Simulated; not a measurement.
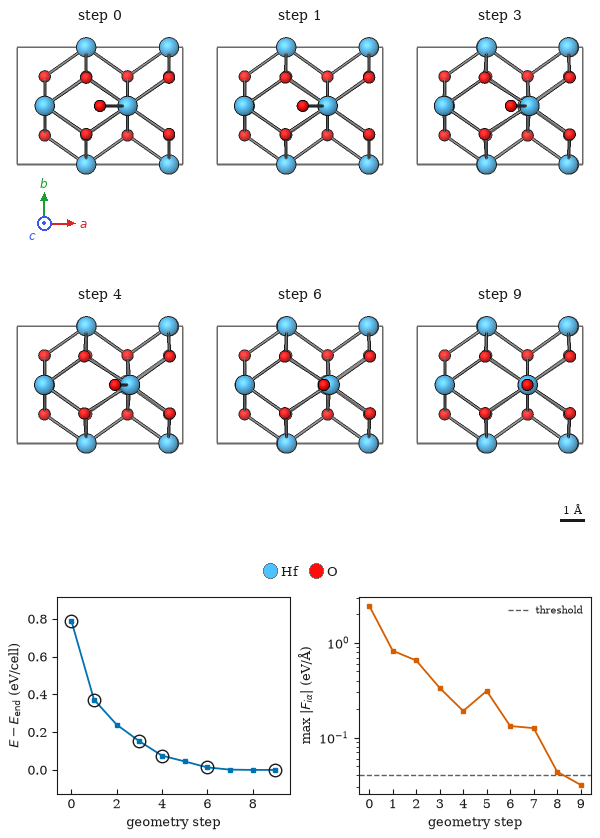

Frames of a constrained relaxation of a slab of composition Hf8O17 (cut from the Fm-3m phase), marked on the history of the run. Style: ball-and-stick. Shown: the cell of the calculation, outlined in the plane, without the vacuum (origin shifted), along the c axis.

Case: 1 O a cell, anchor, over a hollow O-O-Hf site. The slab is the (1 1 0) face of HfO2 with O on it. 12 atoms are held fixed.

The calculation used DFT PBE+D3(BJ), scalar-relativistic, plane waves, PAW. (plane-wave cutoff 420 eV; k-point mesh 2 × 3 × 1; occupations gaussian; smearing width 0.05 eV; collinear spin; dipole correction; atoms relaxed in a fixed cell; force threshold 0.04 eV/Å; at most 100 steps)

Q: What happens along the run?

A: The energy falls by 0.791 eV per cell of the calculation in 9 geometry steps. The largest force component left free by the constraints goes from 2.5 to 0.032 eV/Å. The atom that moves furthest is an O atom (1.19 Å within the plane). Largest moves by element: O 1.19 Å, Hf 0.18 Å. The cell doesn't change. Some distances before and after: Hf–O 2.512 → 2.025 Å, Hf–Hf 3.407 → 3.585 Å, Hf–O 2.030 → 2.176 Å, Hf–Hf 3.412 → 3.481 Å. Among the angles between lasting bonds that change: Hf–O–Hf 106.0° → 108.8°, Hf–O–Hf 104.9° → 107.4°. From step 0 to 1: an O atom moves most (0.19 Å), energy −0.418 eV per cell of the calculation. From step 1 to 3: an O atom moves most (0.36 Å), energy −0.221 eV per cell of the calculation. From step 3 to 4: an O atom moves most (0.20 Å), energy −76.4 meV per cell of the calculation. From step 4 to 6: an O atom moves most (0.39 Å), energy −62.4 meV per cell of the calculation. From step 6 to 9: an O atom moves most (0.15 Å), energy −13.5 meV per cell of the calculation.

Limits of the set-up: the k-point mesh may be coarse for a cell with partly filled bands; the periodic images lie only 5.1 Å apart, so the values are limited by the cell's size.

Time and hardware: the PBE+D3(BJ) relaxation behind this (25 atoms in its input) took 11 min on 8 threads of Arm Neoverse V1, with a peak memory of 4.4 GiB. Command: `dft run input.yaml --threads 8 --pin off --max-ram 20480MiB --backend cpu --events-out ev --progress --plain --runs-dir out`. The host was shared, so the time is rough. The program was a development build.
